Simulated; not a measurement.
## Ta$_{36}$N$_{17}$: single-point calculation (part 2 of 2)

Ta$_{36}$N$_{17}$ (defect cell, 53 atoms in the cell); DFT PBE, scalar-relativistic, plane waves, PAW, spin-polarised; cutoff 420 eV, 3×3×1 k-mesh, Gaussian smearing of 0.05 eV, collinear spins. The structure derives from a Materials Project entry.

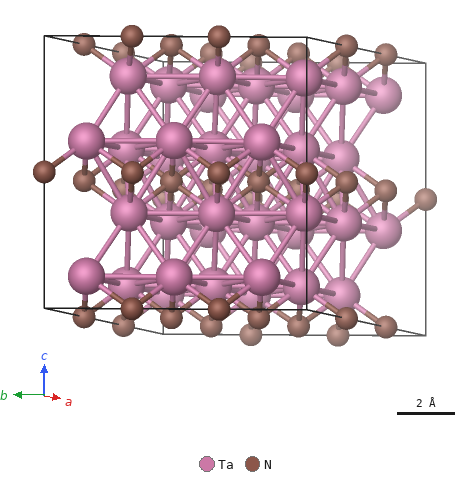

Fig. 1: The structure as given in the input (ball-and-stick view of the cell of the calculation, seen at an oblique angle). An atom can appear more than once, as a periodic image.

Log, continued
```
  k-point 0 ↑: bands = ["-49.2449", "-49.2226", "-49.2175", "-49.2173", "-49.2042", "-49.2041", "-49.2039", "-49.1994", "-49.1935", "-49.1909", ... 86 levels left out ..., "-15.5949", "-15.5932", "-15.5932", "-15.5838", "-15.5838", "-15.5827", "-15.5826", "-15.5696", "-15.5695", "-15.5348", "-15.5347", "-15.5308", "-15.5308", "-15.5201", "-15.5184", "-15.5183", "-15.4977", "-15.4976", "-15.4866", "-15.4863", "-15.4753", "-15.4753", "-15.4708", "-15.4587", "-15.4587", "-15.4399", "-15.4398", "-15.4241", "-15.4240",
      "-15.4002", "-15.3723", "-15.3500", "-15.3500", "-15.3481", "-15.3422", "-15.3314", "-15.3311", "-15.3055", "-15.2838", "-15.2837", "-15.2355", "-15.2292", "-15.2292", "-15.0921", "-15.0917", "-15.0665", "-15.0476", "-15.0476", "2.0424", "2.2934", "2.6145", "2.6381", "2.6578", "2.6583", "2.6759", "2.6765", "2.7126", "2.7399", "2.7401", "2.7534", "2.7537", "2.8706", "2.9013", "2.9105", "2.9836", "10.4770", "11.1170", "11.1520", "11.1617",
      "11.1618", "11.1854", "11.2211", "11.2213", "11.3540", "11.3725", "11.3726", "11.4855", "11.5616", "11.5617", "11.8093", "11.8095", "11.8910", "11.8913", "12.1395", "12.1395", "12.4128", "12.4130", "12.5590", "12.5929", "12.6036", "12.6037", "12.6332", "12.6335", "12.6620", "12.6912", "12.6913", "12.7894", "12.7895", "13.0045", "13.0793", "13.1563", "13.1635", "13.1643", "13.1717", "13.2098", "13.2099", "13.2537", "13.2595", "13.2659",
      "13.2665", "13.3316", "13.3706", "13.3706", "13.3781", "13.3783", "13.4434", "14.0673", "15.2958", "15.3317", "15.3533", "15.3537", "15.4105", "15.4107", "15.7458", "15.9665", "15.9667", "15.9820", "16.0612", "16.0613", "16.1035", "16.1100", "16.3262", "16.3989", "16.3993", "16.4530", "16.4777", "16.5104", "16.5106", "16.5225", "16.5580", "16.5581", "16.6916", "16.6918", "16.7052", "16.7248", "16.7249", "16.7916", "16.8301", "16.8303",
      "16.9970", "16.9983", "17.0590", "17.3870", "17.3875", "17.5047", "17.5425", "17.5426", "17.5669", "17.5674", "17.6300", "17.6373", "17.6376", "17.6379", "17.6992", "17.6997", "17.7120", "17.7126", "18.2570", "18.3742", "18.3744", "18.4555", "18.5712", "18.5728", "18.8352", "19.2633", "19.2637", "19.5691", "19.5696", "19.7013", "19.7039", "19.7585", "19.7592", "19.8301", "19.8305", "19.9782", "20.0011", "20.0013", "20.0177", "20.0263",
      "20.0594", "20.0599", "20.1116", "20.1870", "20.1877", "20.1881", "20.1882", "20.2210", "20.2594", "20.2757", "20.2760"]
  k-point 1 ↑: bands = ["-49.2413", "-49.2296", "-49.2177", "-49.2141", "-49.2071", "-49.2039", "-49.2019", "-49.1966", "-49.1958", "-49.1910", ... 86 levels left out ..., "-15.5963", "-15.5859", "-15.5859", "-15.5793", "-15.5638", "-15.5616", "-15.5579", "-15.5576", "-15.5470", "-15.5467", "-15.5365", "-15.5359", "-15.5318", "-15.5294", "-15.5276", "-15.5250", "-15.5192", "-15.5182", "-15.5052", "-15.5040", "-15.4947", "-15.4918", "-15.4838", "-15.4791", "-15.4653", "-15.4522", "-15.4464", "-15.4270", "-15.4228",
      "-15.4141", "-15.3668", "-15.3550", "-15.3505", "-15.3448", "-15.3389", "-15.3278", "-15.3268", "-15.2945", "-15.2826", "-15.2790", "-15.2493", "-15.2403", "-15.2295", "-15.1120", "-15.0959", "-15.0651", "-15.0566", "-15.0475", "2.1591", "2.3602", "2.4248", "2.5506", "2.5745", "2.6037", "2.6816", "2.7322", "2.7472", "2.7699", "2.7724", "2.8406", "2.8497", "2.8506", "2.8668", "2.8944", "2.9416", "10.7975", "10.9747", "11.1373", "11.2108",
      "11.2253", "11.3656", "11.3695", "11.3833", "11.4252", "11.4626", "11.5035", "11.5086", "11.5181", "11.6428", "11.7062", "11.7882", "11.8670", "12.0286", "12.1125", "12.2898", "12.3040", "12.3419", "12.4262", "12.4301", "12.4924", "12.5826", "12.5851", "12.7218", "12.7536", "12.7709", "12.7832", "12.7878", "12.8986", "12.9040", "12.9395", "12.9427", "12.9669", "12.9708", "12.9892", "13.0357", "13.0657", "13.0860", "13.0945", "13.1211",
      "13.1238", "13.1543", "13.2138", "13.2772", "13.3071", "13.3495", "13.4050", "14.7681", "15.0046", "15.3792", "15.3914", "15.4868", "15.6991", "15.7574", "15.8157", "15.8539", "15.8791", "15.9497", "16.1262", "16.1725", "16.2671", "16.3283", "16.3386", "16.4588", "16.4927", "16.4985", "16.5614", "16.5888", "16.5985", "16.6714", "16.6738", "16.6971", "16.7765", "16.7987", "16.8281", "16.8737", "16.8843", "16.9452", "16.9576", "16.9962",
      "17.0737", "17.0750", "17.1264", "17.2055", "17.2265", "17.3462", "17.3571", "17.4395", "17.4400", "17.4831", "17.5061", "17.5385", "17.5739", "17.6097", "17.6377", "17.7205", "17.7442", "17.7988", "17.8962", "17.9230", "18.0823", "18.3430", "18.5806", "18.6052", "18.6647", "18.7809", "18.7824", "18.9333", "18.9739", "19.2636", "19.3633", "19.3931", "19.4270", "19.4899", "19.5170", "19.5448", "19.6094", "19.6788", "19.8135", "19.8831",
      "20.1807", "20.2418", "20.2870", "20.3369", "20.3914", "20.3961", "20.4686", "20.4691", "20.5111", "20.5572", "20.6292"]
  k-point 2 ↑: bands = ["-49.2413", "-49.2296", "-49.2176", "-49.2141", "-49.2072", "-49.2038", "-49.2020", "-49.1966", "-49.1958", "-49.1909", ... 86 levels left out ..., "-15.5963", "-15.5859", "-15.5858", "-15.5793", "-15.5638", "-15.5617", "-15.5579", "-15.5576", "-15.5469", "-15.5468", "-15.5366", "-15.5359", "-15.5318", "-15.5293", "-15.5276", "-15.5250", "-15.5192", "-15.5182", "-15.5052", "-15.5040", "-15.4947", "-15.4918", "-15.4838", "-15.4791", "-15.4653", "-15.4523", "-15.4464", "-15.4270", "-15.4227",
      "-15.4141", "-15.3668", "-15.3551", "-15.3507", "-15.3447", "-15.3389", "-15.3279", "-15.3266", "-15.2947", "-15.2823", "-15.2791", "-15.2494", "-15.2403", "-15.2295", "-15.1117", "-15.0962", "-15.0650", "-15.0565", "-15.0476", "2.1591", "2.3603", "2.4248", "2.5505", "2.5745", "2.6037", "2.6816", "2.7323", "2.7473", "2.7701", "2.7723", "2.8406", "2.8497", "2.8506", "2.8668", "2.8944", "2.9416", "10.7975", "10.9747", "11.1373", "11.2109",
      "11.2252", "11.3656", "11.3694", "11.3832", "11.4252", "11.4627", "11.5034", "11.5084", "11.5182", "11.6429", "11.7063", "11.7883", "11.8670", "12.0285", "12.1125", "12.2898", "12.3039", "12.3419", "12.4264", "12.4302", "12.4924", "12.5828", "12.5849", "12.7218", "12.7535", "12.7709", "12.7831", "12.7879", "12.8988", "12.9038", "12.9395", "12.9426", "12.9669", "12.9709", "12.9891", "13.0358", "13.0655", "13.0861", "13.0944", "13.1211",
      "13.1237", "13.1543", "13.2140", "13.2776", "13.3067", "13.3495", "13.4050", "14.7682", "15.0048", "15.3792", "15.3914", "15.4870", "15.6987", "15.7573", "15.8157", "15.8539", "15.8791", "15.9497", "16.1262", "16.1723", "16.2671", "16.3282", "16.3388", "16.4588", "16.4926", "16.4986", "16.5615", "16.5885", "16.5985", "16.6713", "16.6738", "16.6973", "16.7764", "16.7986", "16.8281", "16.8740", "16.8843", "16.9451", "16.9577", "16.9961",
      "17.0737", "17.0753", "17.1262", "17.2054", "17.2265", "17.3459", "17.3570", "17.4395", "17.4400", "17.4832", "17.5061", "17.5385", "17.5738", "17.6097", "17.6378", "17.7206", "17.7444", "17.7989", "17.8960", "17.9232", "18.0820", "18.3422", "18.5816", "18.6056", "18.6647", "18.7807", "18.7832", "18.9338", "18.9745", "19.2634", "19.3635", "19.3927", "19.4271", "19.4891", "19.5169", "19.5447", "19.6089", "19.6788", "19.8143", "19.8834",
      "20.1808", "20.2416", "20.2872", "20.3366", "20.3909", "20.3961", "20.4686", "20.4688", "20.5108", "20.5568", "20.6288"]
  k-point 4 ↓: bands = ["-49.2413", "-49.2295", "-49.2178", "-49.2141", "-49.2070", "-49.2040", "-49.2019", "-49.1966", "-49.1958", "-49.1911", ... 86 levels left out ..., "-15.5963", "-15.5859", "-15.5859", "-15.5794", "-15.5638", "-15.5615", "-15.5580", "-15.5576", "-15.5470", "-15.5467", "-15.5366", "-15.5358", "-15.5317", "-15.5294", "-15.5276", "-15.5250", "-15.5192", "-15.5182", "-15.5052", "-15.5041", "-15.4947", "-15.4918", "-15.4838", "-15.4791", "-15.4653", "-15.4521", "-15.4464", "-15.4270", "-15.4228",
      "-15.4141", "-15.3667", "-15.3550", "-15.3505", "-15.3449", "-15.3389", "-15.3278", "-15.3268", "-15.2946", "-15.2824", "-15.2790", "-15.2494", "-15.2403", "-15.2295", "-15.1119", "-15.0959", "-15.0651", "-15.0566", "-15.0475", "2.1591", "2.3602", "2.4248", "2.5505", "2.5745", "2.6037", "2.6816", "2.7322", "2.7472", "2.7700", "2.7724", "2.8406", "2.8496", "2.8507", "2.8668", "2.8944", "2.9415", "10.7975", "10.9746", "11.1373", "11.2109",
      "11.2252", "11.3657", "11.3695", "11.3832", "11.4251", "11.4627", "11.5034", "11.5085", "11.5183", "11.6428", "11.7063", "11.7882", "11.8671", "12.0287", "12.1125", "12.2900", "12.3038", "12.3419", "12.4261", "12.4302", "12.4924", "12.5827", "12.5852", "12.7220", "12.7536", "12.7710", "12.7830", "12.7878", "12.8987", "12.9038", "12.9394", "12.9430", "12.9669", "12.9708", "12.9892", "13.0358", "13.0657", "13.0861", "13.0945", "13.1211",
      "13.1237", "13.1543", "13.2136", "13.2772", "13.3070", "13.3494", "13.4048", "14.7681", "15.0048", "15.3792", "15.3914", "15.4868", "15.6990", "15.7574", "15.8157", "15.8540", "15.8790", "15.9498", "16.1262", "16.1725", "16.2671", "16.3284", "16.3387", "16.4584", "16.4926", "16.4985", "16.5615", "16.5887", "16.5985", "16.6713", "16.6739", "16.6974", "16.7764", "16.7985", "16.8281", "16.8739", "16.8845", "16.9451", "16.9577", "16.9960",
      "17.0738", "17.0752", "17.1263", "17.2055", "17.2264", "17.3460", "17.3572", "17.4395", "17.4399", "17.4831", "17.5063", "17.5381", "17.5736", "17.6096", "17.6379", "17.7208", "17.7445", "17.7987", "17.8964", "17.9230", "18.0822", "18.3425", "18.5812", "18.6054", "18.6648", "18.7806", "18.7828", "18.9335", "18.9743", "19.2637", "19.3631", "19.3931", "19.4273", "19.4899", "19.5168", "19.5448", "19.6091", "19.6791", "19.8142", "19.8830",
      "20.1808", "20.2418", "20.2872", "20.3364", "20.3914", "20.3956", "20.4689", "20.4693", "20.5107", "20.5570", "20.6288"]
--- Löwdin populations: 53 sites ---
  site symbol       q [e]    m [muB]
     0     Ta     12.5656     0.0000
     1     Ta     12.6611     0.0000
     2     Ta     12.5527     0.0000
     3     Ta     12.5492     0.0000
     4     Ta     12.5528     0.0000
     5     Ta     12.5492     0.0000
     6     Ta     12.5543     0.0000
     7     Ta     12.5543     0.0000
     8     Ta     12.5544     0.0000
     9     Ta     12.5542     0.0000
    10     Ta     12.5527     0.0000
    11     Ta     12.5492     0.0000
    12     Ta     12.5655     0.0000
    13     Ta     12.6610     0.0000
    14     Ta     12.5541     0.0000
    15     Ta     12.5542     0.0000
    16     Ta     12.5656     0.0000
    17     Ta     12.6610     0.0000
    18     Ta     12.6610     0.0000
    19     Ta     12.5656     0.0000
    20     Ta     12.5542     0.0000
    21     Ta     12.5542     0.0000
    22     Ta     12.6610     0.0000
    23     Ta     12.5658     0.0000
    24     Ta     12.5492     0.0000
    25     Ta     12.5528     0.0000
    26     Ta     12.5543     0.0000
    27     Ta     12.5540     0.0000
    28     Ta     12.5542     0.0000
    29     Ta     12.5543     0.0000
    30     Ta     12.5493     0.0000
    31     Ta     12.5526     0.0000
    32     Ta     12.5491     0.0000
    33     Ta     12.5527     0.0000
    34     Ta     12.6610     0.0000
    35     Ta     12.5655     0.0000
    36      N      5.6479    -0.0000
    37      N      5.6707    -0.0000
    38      N      5.6807    -0.0000
    39      N      5.6707    -0.0000
    40      N      5.6806    -0.0000
    41      N      5.6707    -0.0000
    42      N      5.6804    -0.0000
    43      N      5.6707    -0.0000
    44      N      5.6804    -0.0000
    45      N      5.6828    -0.0000
    46      N      5.6821    -0.0000
    47      N      5.6707    -0.0000
    48      N      5.6806    -0.0000
    49      N      5.6828    -0.0000
    50      N      5.6822    -0.0000
    51      N      5.6708    -0.0000
    52      N      5.6805    -0.0000
  spilling = 0.007039 (of n_electrons = 553.000000)
--- Band densities, each state counted as filled ---
  window                                       electrons  max residual (eV)  cut levels
  e_range: [-0.25, 0.25]             7.333333 + 7.333333             4.1e-6           0
  e_range: [-1.2, 0]               10.555556 + 10.555556             7.3e-6           0
  e_range: [0, 1.2]                18.777778 + 18.777778             4.2e-6           0
```

Key numbers

| quantity | value |
| --- | --- |
| outcome | converged |
| electrons treated | 553 |
| free energy | −364130.7513 eV |
| Fermi energy | 19.368 eV |
| gap on the k-point mesh | none (metallic) |
| net moment of the cell | 0.00 μB |
| integrated absolute moment | 0.00 μB |
| largest force (length of the vector) | 0.044 eV/Å |
| wall time | 12 min (CPU time 1.5 h) |
| peak memory | 10 GiB |

Notes

The program warns: no lower state was ruled out. Spin–orbit coupling is left out, which matters for Ta. The k-point mesh may be coarse for a cell of this size, so the results may not be converged.

Hardware used: 8 threads of Arm Neoverse V2. The host was shared, and the program was a development build.
